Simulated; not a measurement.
**Band-structure calculation, with input and output: SiS₂**

The run: band-structure calculation of SiS₂ (I-42d, 6 atoms in the cell). Method and program: DFT, r2SCAN+rVV10, plane waves, PAW, no spin polarisation.

The structure derives from a Materials Project entry. The geometry comes from this level: r2scan-rvv10.

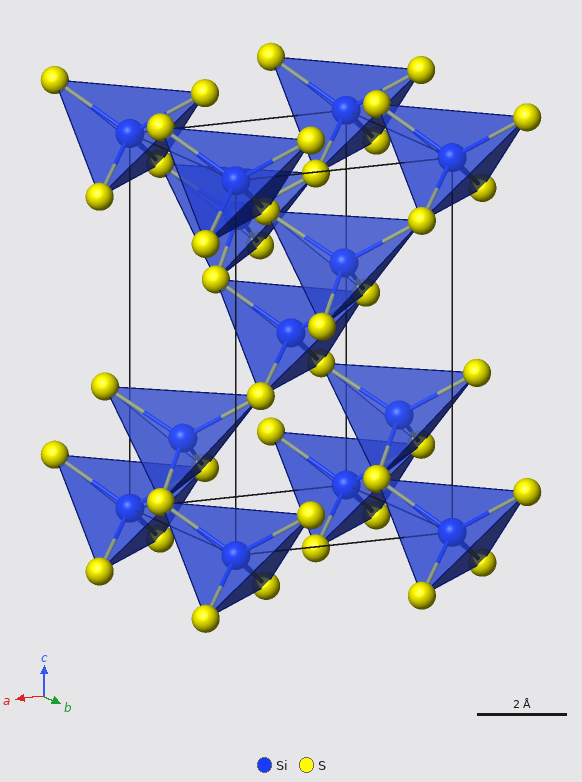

Figure 1. The structure as given in the input (polyhedral view of the cell 2 times as large as that of the calculation, set on its symmetry axes, seen at an oblique angle; polyhedra are completed across the faces of the cell).

Summary

| quantity | value |
| --- | --- |
| outcome | converged |
| space group (tolerance 0.01 Å) | I-42d (122) |
| electrons treated | 32 |
| free energy | −4902.6249 eV |
| Fermi energy | 5.317 eV |
| gap on the k-point mesh | 3.36 eV |
| pressure | −0.01 GPa |
| largest force (length of the vector) | under 0.001 eV/Å |
| hardware | 2 threads of Intel Xeon (Granite Rapids), 32 GiB of memory available, shared host |
| wall time | 14 s (CPU time 27 s) |
| peak memory | 0.93 GiB |

The input
```yaml
crystal:
  lattice:
    - [-2.7329470831, 2.7329470831, 4.3579768233]
    - [2.7329470831, -2.7329470831, 4.3579768233]
    - [2.7329470831, 2.7329470831, -4.3579768233]
  atoms:
    - { symbol: Si, position: [0.75, 0.25, 0.5] }
    - { symbol: Si, position: [0.0, 0.0, 0.0] }
    - { symbol: S, position: [0.0996672055, 0.125, 0.4746672055] }
    - { symbol: S, position: [0.875, 0.3496672055, 0.9746672055] }
    - { symbol: S, position: [0.375, 0.9003327945, 0.0253327945] }
    - { symbol: S, position: [0.6503327945, 0.625, 0.5253327945] }
kpoints:
  mp_grid: { grid: [8, 8, 8] }
  band_path:
    path:
      - [0.0, 0.0, 0.0]
      - [0.0, 0.0, 0.5]
      - [0.25, 0.25, 0.25]
      - [0.0, 0.5, 0.0]
      - [0.5, 0.5, -0.5]
      - [0.3483179063, 0.6516820937, -0.3483179063]
      - [-0.3483179063, 0.3483179063, 0.3483179063]
      - [-0.1966358126, 0.1966358126, 0.5]
      - [0.5, 0.5, -0.1966358126]
    npoints: 1
hamiltonian:
  xc: r2scan
  dispersion: rvv10
scf:
  occupations: { method: fermi_dirac, width: 0.03 }
  n_extra_bands: 5
output:
  forces: true
  stress: true
  eigenvalues: true
```

Run as:
```bash
dft run input.yaml --threads 2 --pin off --max-ram 2211MiB --backend cpu --events-out ev --progress --plain --runs-dir out
```

What the program printed
```
scf.n_extra_bands = 5 over 16 filled bands (N_el = 32.0): the run solves 21 bands
Engine: dft, x86_64-unknown-linux-gnu
Pseudopotentials: kind: paw
Pseudopotential: Si, paw, valence charge 4, recommended cutoff 500 eV (meta_gga), Si.paw
Pseudopotential: S, paw, valence charge 6, recommended cutoff 500 eV (meta_gga), S.paw
Functional definition: r2SCAN+rVV10
  parameter k0 = 0.174
  parameter k1 = 0.065
  parameter a1 = 4.9479
  exchange = r2scan_x(k0 = k0, k1 = k1, a1 = a1)
  correlation = r2scan_c + rvv10(11.95, 0.0093)
Crystal: 6 atoms, lattice volume = 130.199 Å³
Basis set: ecut = 500 eV, 3315 PW (Γ), exchange–correlation on 192×192×192 points (64 copies of the dense FFT grid, shifted against one another)
Bands: 21, of which v1, the nominal top of the filled ones, is band 16 counted from 1 (15 counted from 0)
Symmetry: 8 space group operations
Space group: I-42d (ITA 122), of the structure as read, at distance tolerance 5.1e-5 Å
k-points: 59 of 512 (time reversal used)
Non-local potential: Si, projectors of the file, l = 0: 2, l = 1: 2, l = 2: 2
Non-local potential: S, projectors of the file, l = 0: 2, l = 1: 2, l = 2: 2
PAW form: soft (Blöchl's): semilocal exchange-correlation on the pseudo side does not see the compensation charge
rVV10 density: all electrons in the spheres
PAW frozen core: Si, regenerated for the run's functional (the file was generated under x = pbe(κ = 0.804, μ = 0.2195149727645171), c = pbe(β = 0.06672455060314922))
PAW frozen core: S, regenerated for the run's functional (the file was generated under x = pbe(κ = 0.804, μ = 0.2195149727645171), c = pbe(β = 0.06672455060314922))
PAW one-centre angular grid: Si, 302 points (default); XC on 160 Gauss nodes
PAW one-centre angular grid: S, 302 points (default); XC on 160 Gauss nodes
Initial density: superposition of atomic densities (neutral atoms: chi_scale 0, normalization atom), corrected by the library's trained network
Initial wavefunctions: pseudopotential atomic-orbital guess
Functional: x = r2scan, c = r2scan + rvv10(b = 11.95, C = 0.0093); τ floored in thin density (d = 2e-4 eV/Å³)
SCF iter   1: F=—  HF=-4902.580173 eV  |F-HF|=—  |Δ(HF+E_count)|=         —  Δρ=5.15e-3  dr2=4.83e-2  dr2_τ=7.83e-2  ethr=1.77e-3  ⟨swp⟩=8.6  Hψ=8404  notcnv=0
preconditioner: auto → none  [insulator: Δε(μ)=3.349 eV  Ē_g=10.462 eV  σ=0.030 eV  W_gap=1.00  n_scr=14 (ndim 8)  ℏωp=18.4 eV  f_vac=0.000  D(μ)=0.00/eV (n_scr^D=0)  ε∞_Penn≈4.1]
SCF iter   2: F=—  HF=-4902.626975 eV  |F-HF|=—  |Δ(HF+E_count)|=   4.68e-2  Δρ=2.61e-3  dr2=6.31e-3  dr2_τ=1.69e-4  ethr=1.51e-4  ⟨swp⟩=2.9  Hψ=2813  notcnv=0  defer=59
SCF iter   3: F=—  HF=-4902.624925 eV  |F-HF|=—  |Δ(HF+E_count)|=   2.05e-3  Δρ=8.53e-4  dr2=8.68e-4  dr2_τ=4.97e-5  ethr=1.97e-5  ⟨swp⟩=2.2  Hψ=1956  notcnv=0  defer=59
SCF iter   4: F=—  HF=-4902.624837 eV  |F-HF|=—  |Δ(HF+E_count)|=   8.81e-5  Δρ=2.32e-4  dr2=4.88e-5  dr2_τ=2.04e-6  ethr=2.71e-6  ⟨swp⟩=2.0  Hψ=1887  notcnv=0  defer=59
SCF iter   5: F=—  HF=-4902.624876 eV  |F-HF|=—  |Δ(HF+E_count)|=   3.92e-5  Δρ=6.97e-5  dr2=4.74e-6  dr2_τ=3.40e-7  ethr=1.53e-7  ⟨swp⟩=2.1  Hψ=2078  notcnv=0  defer=59
SCF iter   6: F=—  HF=-4902.624877 eV  |F-HF|=—  |Δ(HF+E_count)|=   8.89e-7  Δρ=1.17e-5  dr2=1.63e-7  dr2_τ=1.78e-9  ethr=1.48e-8  ⟨swp⟩=2.3  Hψ=2129  notcnv=0  defer=59
SCF iter   7: F=-4902.624877 eV  HF=-4902.624877 eV  |F-HF|=2.15e-9  |Δ(HF+E_count)|=   7.07e-8  Δρ=1.81e-6  dr2=4.62e-9  dr2_τ=1.93e-10  ethr=3.13e-10  ⟨swp⟩=10.7  Hψ=6454  notcnv=0
SCF 1 converged in 7 iterations: F = -4902.624877 eV  dr2 = 4.62e-9
  greatest PAW one-centre occupation: 0.881 electrons in one spin orbital (limit 2), on the S atom at site 5 (counted from 0), in its partial waves of l = 0
```

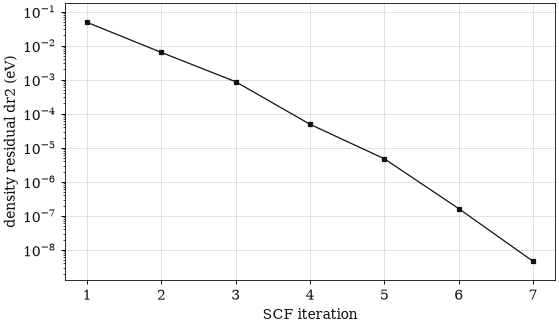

Figure 2. Convergence of the self-consistent field: density residual dr2 against the SCF iteration. The residual falls at every step.

```
NSCF: frozen V_eff on 9 k-points
SCF converged after 7 iterations
Free energy (F): -4902.624877 eV
Harris-Foulkes:  -4902.624877 eV  (|F-HF|=2.15e-9)
Internal energy: -4902.624877 eV  (E = F + TS)
E sigma→0 (E₀):  -4902.624877 eV
Fermi energy:    5.317014 eV
--- Per-component energies (eV) ---
  E_band       = -60.004970
  E_kinetic    = 511.967673
  E_local      = -667.846638  (includes V_loc(G=0)·N_el)
  E_nonlocal   = 160.697416
  E_hartree    = 208.849106
  E_xc         = -467.782696
  E_vxc        = -479.693758  (∫ρ·V_xc dr)
  E_paw        = -3476.825681  (= ΣΔE_a)
  E_vpaw       = -25.340381  (= ΣTr[D̂ρ^β])
  E_aug_tail   = 0.000009  (compensation charges beyond the density's cutoff)
  E_vtau       = 22.512417  (kinetic-family band-sum trace: ∫τ·v_τ [+ j·A + Jᵃ·Aᵃ] dr)
  E_ewald      = -1171.092133
  E_core_change = -0.591933  (= ΣΔE_core)
  E_smearing   = -0.000000  (= −TS)
  E_closure    = -0.000000  (closes the sum)
  Σ components = -4902.624877   (vs F -4902.624877, Δ=0.00e0)
--- Forces (eV/Å), atoms counted from 1 ---
  atom   1  Si     0.00000000     0.00000000    -0.00000000
  atom   2  Si     0.00000000    -0.00000000     0.00000000
  atom   3  S      0.00000000     0.00029080     0.00000000
  atom   4  S      0.00029080     0.00000000     0.00000000
  atom   5  S     -0.00029080     0.00000000     0.00000000
  atom   6  S      0.00000000    -0.00029080     0.00000000
  max |Σ_I F_I| component: 9.89e-17 eV/Å
--- Stress (GPa, compression-positive) ---
       -0.010266      -0.000000       0.000000
        0.000000      -0.010266      -0.000000
        0.000000      -0.000000       0.004282
  P = ⅓ Tr σ = -0.0054 GPa (-0.054 kbar)
--- Band table (eV; the first three rows and the last of 59) ---
  k-point 0: bands = ["-11.3000", "-8.7922", "-8.7922", "-8.2790", "-5.0340", "-1.4391", "-1.4391", "-0.6922", "-0.6049", "0.2105", "1.6868", "2.1196", "2.1196", "3.1434", "3.1434", "3.4762", "6.9549", "8.2190", "8.4140", "9.7222", "9.7222"]
  k-point 1: bands = ["-11.2150", "-8.9252", "-8.8205", "-8.3294", "-4.8942", "-1.8445", "-1.3560", "-0.5019", "-0.2174", "0.1522", "1.8337", "2.1326", "2.1827", "2.8149", "3.0894", "3.3167", "7.1910", "8.4856", "8.6317", "9.5739", "9.7254"]
  k-point 2: bands = ["-10.9700", "-9.2517", "-8.8775", "-8.4823", "-4.5326", "-2.4221", "-1.0905", "-0.2754", "-0.0091", "0.5126", "1.7061", "2.1372", "2.3140", "2.8908", "2.9206", "3.0128", "7.5818", "8.5273", "8.9171", "9.4074", "9.9108"]
  k-point 58: bands = ["-10.1526", "-10.1526", "-8.8971", "-8.8971", "-3.1649", "-3.1649", "-0.5814", "-0.5814", "1.2049", "1.2049", "1.6256", "1.6256", "1.7341", "1.7341", "3.3803", "3.3803", "7.4497", "7.4497", "7.5248", "7.5248", "10.0553"]
```

File bands.tsv
```
# k_distance	band_0	band_1	band_2	band_3	band_4	band_5	band_6	band_7	band_8	band_9	band_10	band_11	band_12	band_13	band_14	band_15	band_16	band_17	band_18	band_19	band_20
# fermi_ev = 5.317014
# lock_threshold_ev = 1e-6
# [0, 0, 0] at k_distance = 0.000000
# [0, 0, 0.5] at k_distance = 0.812837
# [0.25, 0.25, 0.25] at k_distance = 1.173279
# [0, 0.5, 0] at k_distance = 1.748042
# [0.5, 0.5, -0.5] at k_distance = 2.426474
# [0.3483179063, 0.6516820937, -0.3483179063] at k_distance = 2.775199
# [-0.3483179063, 0.3483179063, 0.3483179063] at k_distance = 3.626108
# [-0.1966358126, 0.1966358126, 0.5] at k_distance = 3.974832
# [0.5, 0.5, -0.1966358126] at k_distance = 4.825741
# levels_relative_to = fermi_ev
# free_energy_ev = -4902.624877
# largest_residual_norms_ev = 1.675e-3 1.371e-3 1.288e-3 1.980e-3 4.203e-4 6.524e-4 1.103e-3 1.195e-3 1.001e-3 1.060e-3 1.169e-3 1.280e-3 9.981e-4 8.286e-4 7.903e-4 1.089e-3 1.055e-3 8.812e-4 1.609e-3 1.889e-3 1.870e-3
0.000000	-16.616997	-14.109225	-14.109225	-13.595971	-10.350971	-6.756146	-6.756146	-6.009239	-5.921953	-5.106498	-3.630188	-3.197371	-3.197371	-2.173595	-2.173595	-1.840778	1.637933	2.901938	3.097000	4.405213	4.405213
0.812837	-15.459517	-15.459517	-14.158243	-14.158243	-8.830477	-8.830477	-5.772905	-5.772905	-4.924691	-4.924691	-3.608025	-3.608025	-2.499158	-2.499158	-1.903673	-1.903673	2.507050	2.507050	3.360555	3.360555	4.095194
1.173279	-15.456604	-15.456604	-14.165647	-14.165647	-8.755384	-8.755384	-6.193757	-6.193757	-4.420197	-4.420197	-3.676395	-3.676395	-2.309645	-2.309645	-2.204508	-2.204508	2.642913	2.642913	3.231307	3.231307	4.597237
1.748042	-16.006994	-14.976075	-14.181856	-13.924890	-9.529437	-7.412185	-6.598744	-5.960334	-4.500946	-4.492882	-4.200656	-4.038370	-2.779278	-2.732779	-2.014537	-1.980334	2.497754	3.249962	3.253735	3.724634	4.914433
2.426474	-15.469614	-15.469614	-14.214067	-14.214067	-8.481866	-8.481866	-5.898374	-5.898374	-4.112120	-4.112120	-3.691435	-3.691435	-3.582935	-3.582935	-1.936731	-1.936731	2.132647	2.132647	2.207794	2.207794	4.738262
2.775199	-15.676675	-15.233732	-14.317966	-14.088766	-8.893163	-7.981784	-6.229622	-5.885243	-4.775852	-4.545607	-3.806673	-3.595572	-3.358125	-2.446058	-2.344529	-1.700690	2.003830	2.546804	2.786274	3.441349	4.353920
3.626108	-15.676675	-15.233732	-14.317966	-14.088766	-8.893163	-7.981784	-6.229622	-5.885243	-4.775852	-4.545607	-3.806673	-3.595572	-3.358125	-2.446058	-2.344529	-1.700690	2.003830	2.546804	2.786274	3.441349	4.353920
3.974832	-15.448801	-15.448801	-14.207542	-14.207542	-8.596070	-8.596070	-5.960956	-5.960956	-4.786456	-4.786456	-3.739715	-3.739715	-2.633529	-2.633529	-1.943474	-1.943474	2.503999	2.503999	3.469290	3.469290	3.951703
4.825741	-15.448801	-15.448801	-14.207542	-14.207542	-8.596070	-8.596070	-5.960956	-5.960956	-4.786456	-4.786456	-3.739715	-3.739715	-2.633529	-2.633529	-1.943474	-1.943474	2.503999	2.503999	3.469290	3.469290	3.951703
```

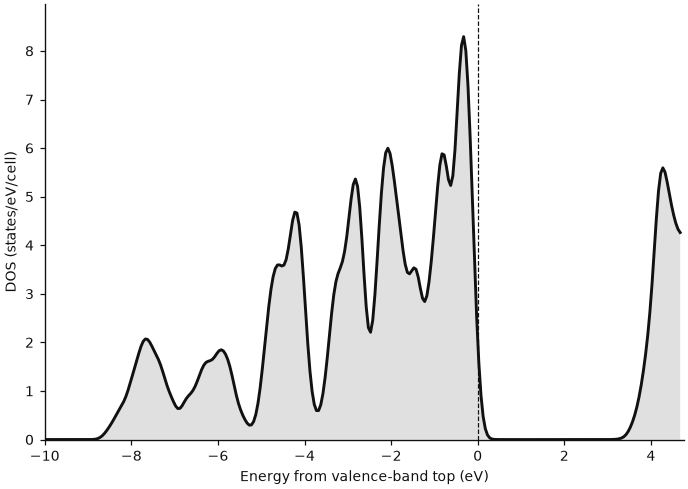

Figure 3. Density of states (the curve is built from the levels of the k mesh with Gaussians 0.3 eV wide, which also blur the band edges), with energies from the valence-band top. There is a gap of 3.36 eV on the k-point mesh. Small ripples come from the finite k-point mesh.
